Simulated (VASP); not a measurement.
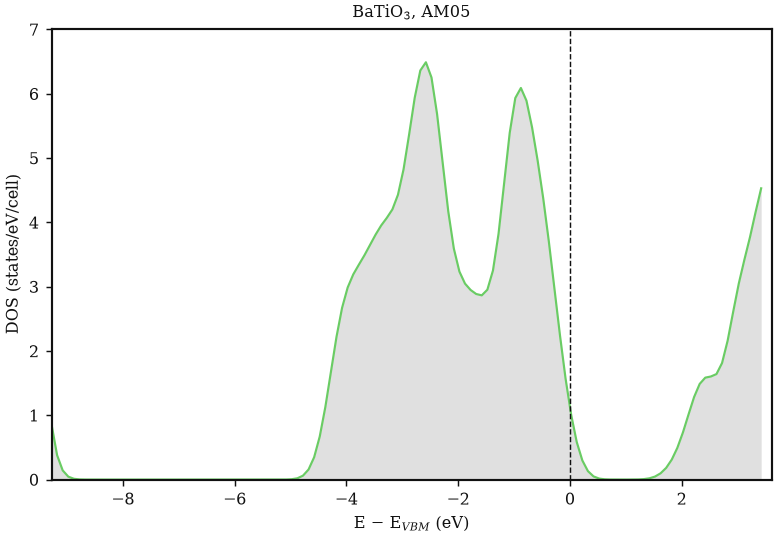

Density of states. Energies are counted from the top of the valence band. The DOS curve is built from the levels of the k mesh with Gaussians 0.55 eV wide, which also blur the band edges; ripples of that width can come from the mesh.

System: BaTiO3, space group Amm2, 5 atoms in the primitive cell.

```cif
data_structure
_symmetry_space_group_name_H-M 'P 1'
_symmetry_Int_Tables_number 1
_cell_length_a 3.9855
_cell_length_b 4.0178
_cell_length_c 4.0178
_cell_angle_alpha 89.834
_cell_angle_beta 90.000
_cell_angle_gamma 90.000
_cell_volume 64.34
loop_
_atom_site_label
_atom_site_type_symbol
_atom_site_fract_x
_atom_site_fract_y
_atom_site_fract_z
_atom_site_occupancy
Ba1 Ba 0.00000 0.00000 0.00000 1
Ti1 Ti 0.50000 0.51240 0.51240 1
O1 O 0.50000 0.99184 0.50524 1
O2 O 0.50000 0.50524 0.99184 1
O3 O 0.00000 0.48740 0.48740 1
```

VASP 6.6.1; AM05, VASP PAW PBE potentials, release 64 (Ba_sv, Ti_sv, O), no spin polarisation, no spin-orbit coupling, 7×7×7 k mesh, 520 eV cutoff, Fermi-Dirac smearing of 0.05 eV.

Question: Is there a gap at the Fermi level, and how wide?

Answer: There is a gap; over the k points computed it is 1.80 eV (indirect; the smallest direct gap on the k mesh is 2.01 eV).

The PAW data sets were made with another functional. LDA, GGA and most meta-GGA functionals understate gaps.

Run time: the AM05 band structure behind this (5 atoms in its input) needed 78 s on one MPI rank of AMD EPYC 9R45 (Zen 5). Command: `mpirun -np 1 vasp_std > vasp.out`. The host was shared with other jobs, which can slow a run.
